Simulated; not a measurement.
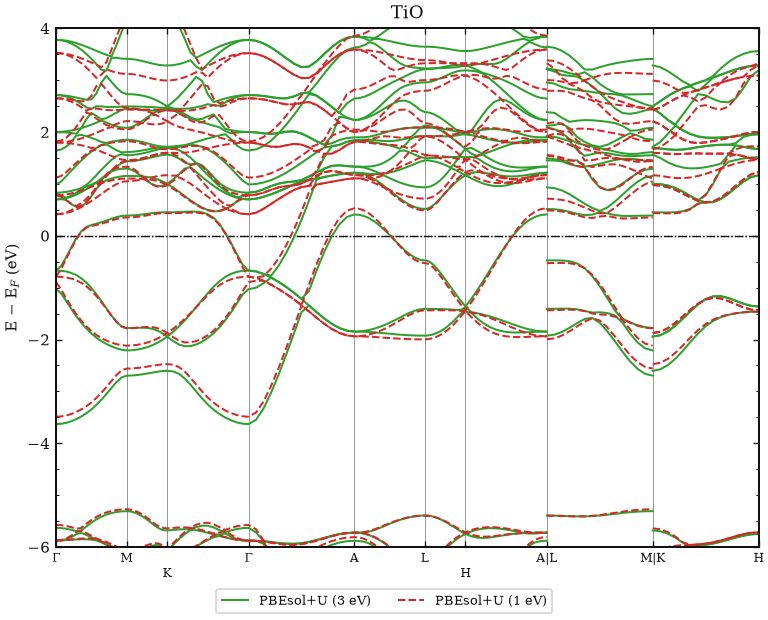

Band structures of TiO, space group P-62m, 6 atoms in the cell (a = 4.989 Å, c = 2.873 Å (hexagonal axes)), by two methods on the same cell. Each is counted from its own Fermi level.

> How do the methods compare?

Both give a metal. Levels within 1 eV of the Fermi level in either run differ by 0.09 eV on average and by 0.31 eV at most (between K and Γ).

Settings. PBEsol+U (3 eV): Ti d U = 3 eV, built-in PAW, no spin polarisation, no spin-orbit coupling, 6×6×9 k mesh, 420 eV cutoff, Fermi-Dirac smearing of 0.05 eV. PBEsol+U (1 eV): Ti d U = 1 eV, built-in PAW, no spin polarisation, no spin-orbit coupling, 6×6×9 k mesh, 420 eV cutoff, Fermi-Dirac smearing of 0.05 eV.

Bands are joined in order of energy. The cell is at −1 GPa in PBEsol+U (3 eV) and −4 GPa in PBEsol+U (1 eV). U without spin polarisation on a metal has little footing. The PAW data sets were made with another functional. The k mesh is thin for a metal, so its Fermi level is uncertain. The cell comes from a database of computed structures, and whether it is the stable form of this composition wasn't checked.

Timing: of two timed runs behind this (PBEsol+U band structure; inputs of 6 atoms), the shorter needed 19 s of wall time and the longer 20 s, on 2 threads of Arm Neoverse V1. The hosts were shared, so the times are rough. The program was a development build.
